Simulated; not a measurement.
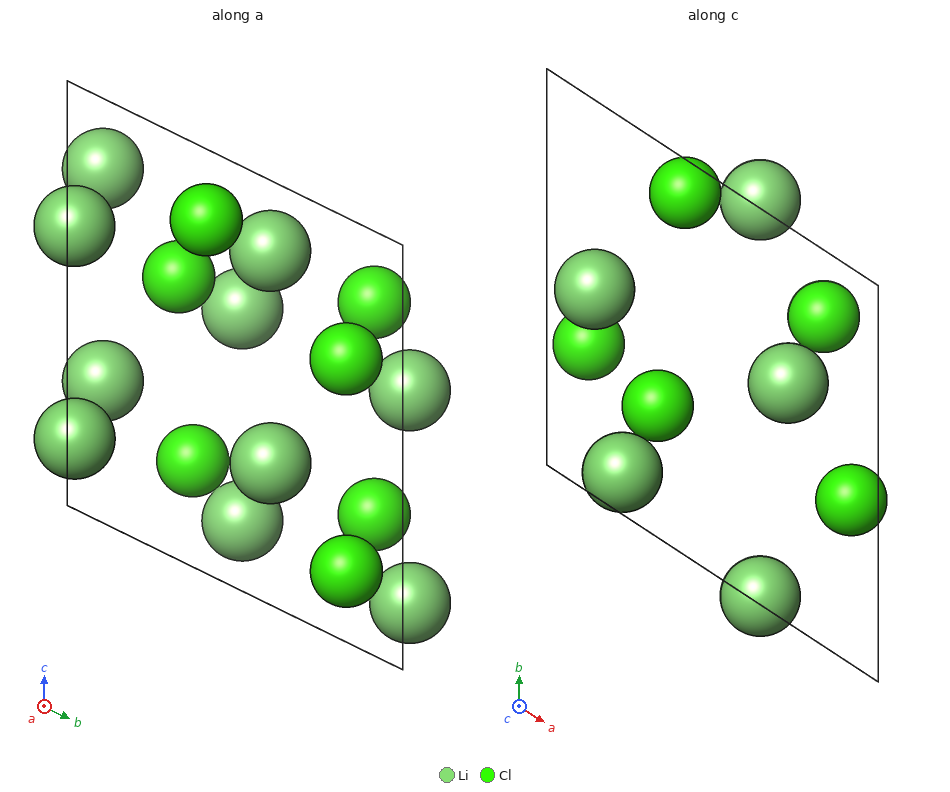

The image is a spheres-only drawing of a crystal, viewed along the a axis and along the c axis. The edges of the simulation cell are marked.

Input used:
```yaml
crystal:
  lattice:
    - [-1.9626901213, 3.3994790095, -6.2893910683]
    - [-1.9626901213, 3.3994790095, 6.2893910683]
    - [7.8507604851, 1.0e-10, 0.0]
  atoms:
    - { symbol: Li, position: [0.7282586802, 0.6058416074, 0.3336958603] }
    - { symbol: Li, position: [0.2275366464, 0.1062277078, 0.3341687816] }
    - { symbol: Li, position: [0.7282140004, 0.6051047908, 0.8337232974] }
    - { symbol: Li, position: [0.2282171923, 0.10612009, 0.8339327761] }
    - { symbol: Li, position: [0.144555118, 0.5221497823, 0.1663016809] }
    - { symbol: Li, position: [0.6433653693, 0.0220630231, 0.1658316118] }
    - { symbol: Li, position: [0.1442826426, 0.5221880797, 0.6660695002] }
    - { symbol: Li, position: [0.6444927126, 0.0213837345, 0.6662776692] }
    - { symbol: Cl, position: [0.4173135159, 0.9151228896, 0.3328447499] }
    - { symbol: Cl, position: [0.9187497873, 0.4145641459, 0.833215934] }
    - { symbol: Cl, position: [0.4173283171, 0.9152347965, 0.832661113] }
    - { symbol: Cl, position: [0.8344677064, 0.8322815327, 0.1671570297] }
    - { symbol: Cl, position: [0.1266217266, 0.3741948898, 0.2500004814] }
    - { symbol: Cl, position: [0.8355341235, 0.8313468771, 0.6667821732] }
    - { symbol: Cl, position: [0.3346645097, 0.3325740043, 0.6673373414] }
basis:
  ecutwfc: 420
kpoints:
  mp_grid: { grid: [4, 4, 4] }
hamiltonian:
  xc: pbe
scf:
  occupations: { method: gaussian, width: 0.05 }
output:
  forces: true
  stress: true
  eigenvalues: true
  write_density: true
  write_potential: true
  elf: true
  volumetric_format: npy
```
Run as:
```sh
dft run input.yaml --threads 4 --pin off --max-ram 9216MiB --backend cpu --events-out ev --progress --plain --runs-dir out
```

Level of theory: DFT PBE, scalar-relativistic, plane waves, PAW. Settings were a cutoff energy of 420 eV, Brillouin-zone sampling on a 4×4×4 mesh, Gaussian smearing of 0.05 eV, no spin polarisation.

**Is it conducting or gapped at this level?**

No gap: in this calculation bands cross the Fermi level.

**State the hydrostatic pressure.**

The computed pressure is 5.0 GPa (compressed: it would expand). The stress isn't hydrostatic: its largest component is 7.6 GPa in size.

The cell started as a structure listed in the Materials Project. Later steps of the study changed the cell or its atoms. It went into a calculation with the program.

At this level of theory the cell isn't at rest (compressed, at 5 GPa and force components up to 15.9 eV/Å), so its distances can differ from those at equilibrium, the more so the softer the solid.

Timing: the PBE single point behind this (15 atoms in its input) took 11 s (wall time) on 4 threads (processor not recorded). The program was a development build.
